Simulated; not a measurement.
SnI$_{4}$

```cif
data_structure
_symmetry_space_group_name_H-M 'P 1'
_symmetry_Int_Tables_number 1
_cell_length_a 12.2600
_cell_length_b 12.2600
_cell_length_c 12.2600
_cell_angle_alpha 90.000
_cell_angle_beta 90.000
_cell_angle_gamma 90.000
_cell_volume 1842.77
loop_
_atom_site_label
_atom_site_type_symbol
_atom_site_fract_x
_atom_site_fract_y
_atom_site_fract_z
_atom_site_occupancy
Sn1 Sn 0.12500 0.12500 0.12500 1
Sn2 Sn 0.37500 0.87500 0.62500 1
Sn3 Sn 0.62500 0.37500 0.87500 1
Sn4 Sn 0.87500 0.62500 0.37500 1
Sn5 Sn 0.87500 0.87500 0.87500 1
Sn6 Sn 0.62500 0.12500 0.37500 1
Sn7 Sn 0.37500 0.62500 0.12500 1
Sn8 Sn 0.12500 0.37500 0.62500 1
I1 I 0.25200 0.25200 0.25200 1
I2 I 0.24800 0.74800 0.75200 1
I3 I 0.75200 0.24800 0.74800 1
I4 I 0.74800 0.75200 0.24800 1
I5 I 0.74800 0.74800 0.74800 1
I6 I 0.75200 0.25200 0.24800 1
I7 I 0.24800 0.75200 0.25200 1
I8 I 0.25200 0.24800 0.75200 1
I9 I 0.99800 0.99800 0.25200 1
I10 I 0.50200 0.00200 0.75200 1
I11 I 0.49800 0.50200 0.74800 1
I12 I 0.00200 0.49800 0.24800 1
I13 I 0.25200 0.99800 0.99800 1
I14 I 0.75200 0.50200 0.00200 1
I15 I 0.74800 0.49800 0.50200 1
I16 I 0.24800 0.00200 0.49800 1
I17 I 0.99800 0.25200 0.99800 1
I18 I 0.00200 0.75200 0.50200 1
I19 I 0.50200 0.74800 0.49800 1
I20 I 0.49800 0.24800 0.00200 1
I21 I 0.00200 0.00200 0.74800 1
I22 I 0.49800 0.99800 0.24800 1
I23 I 0.50200 0.49800 0.25200 1
I24 I 0.99800 0.50200 0.75200 1
I25 I 0.74800 0.00200 0.00200 1
I26 I 0.24800 0.49800 0.99800 1
I27 I 0.25200 0.50200 0.49800 1
I28 I 0.75200 0.99800 0.50200 1
I29 I 0.00200 0.74800 0.00200 1
I30 I 0.99800 0.24800 0.49800 1
I31 I 0.49800 0.25200 0.50200 1
I32 I 0.50200 0.75200 0.99800 1
```

Space group Pa-3.

Method: DFT LDA, scalar-relativistic, plane waves, PAW.

Core electrons are frozen (PAW), and the valence fields are smoothed inside the atomic spheres.

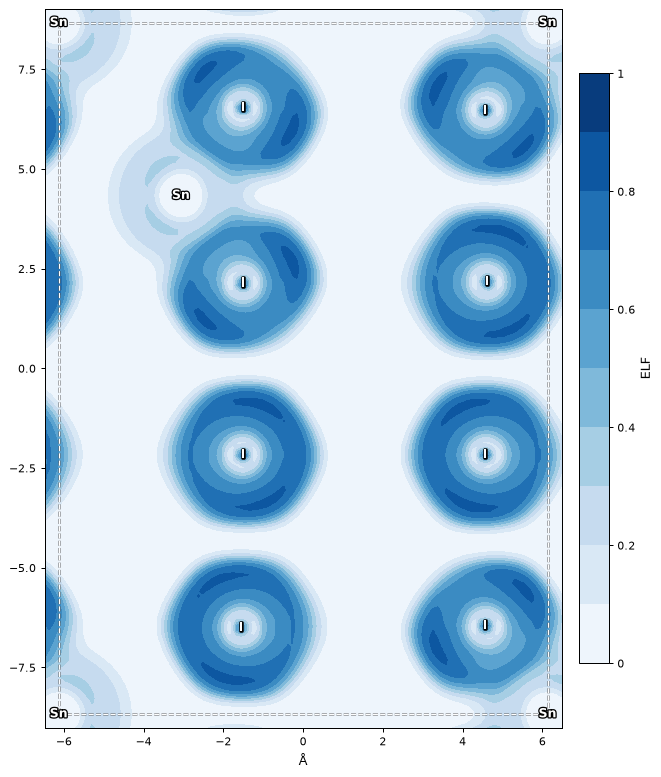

Figure 1. ELF on the (110) plane of the conventional cell.

> Read the bonding off the picture.

- The plane passes through Sn and I nuclei.
- Sn–I (2.70 Å): the ELF peaks at about 0.65 in the valence shell of I, 1.2 Å from its nucleus, and is about 0.60 at the midpoint.
- The ELF also peaks beside I, away from the bonds: lone-pair regions.

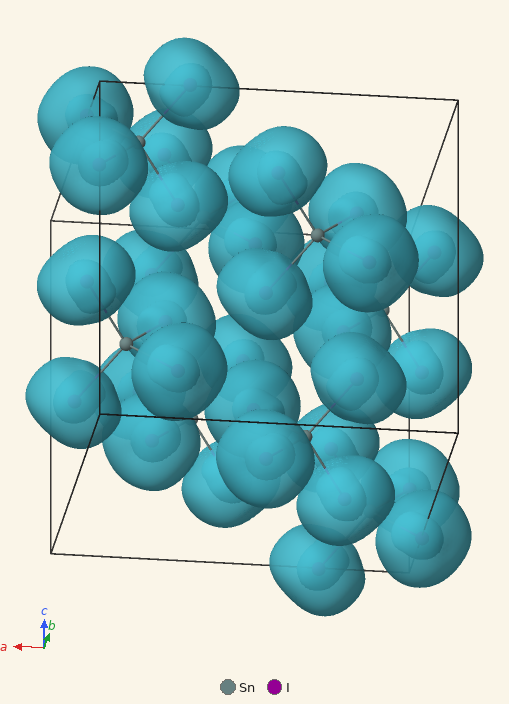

Figure 2. Isosurface of the electron localisation function at 0.6 (cyan), seen at an oblique angle. Only the valence region is drawn (cores and ρ < 0.01 e/Å³ removed). Sticks mark near contacts.

> Describe the localisation domains.

The surface consists of 32 regions on I in which the atom's valence shell and bonds are merged, counted in one cell of 40 atoms. Regions shared between cells count once.

> Metal or insulator at this level of theory?

It is gapped, with a Kohn–Sham gap of 1.7 eV on the k-point mesh (the band edges may lie off the mesh, which would make the gap smaller).

Cost: the LDA single point behind this (40 atoms in its input) took 30 s of wall time on 8 threads of Intel Xeon Platinum 8488C (Sapphire Rapids), with a peak memory of 11 GiB. Command: `dft run input.yaml --threads 8 --pin off --max-ram 32768MiB --backend cpu --events-out ev --progress --plain --runs-dir out`. The host was shared with other jobs. The program was a development build.
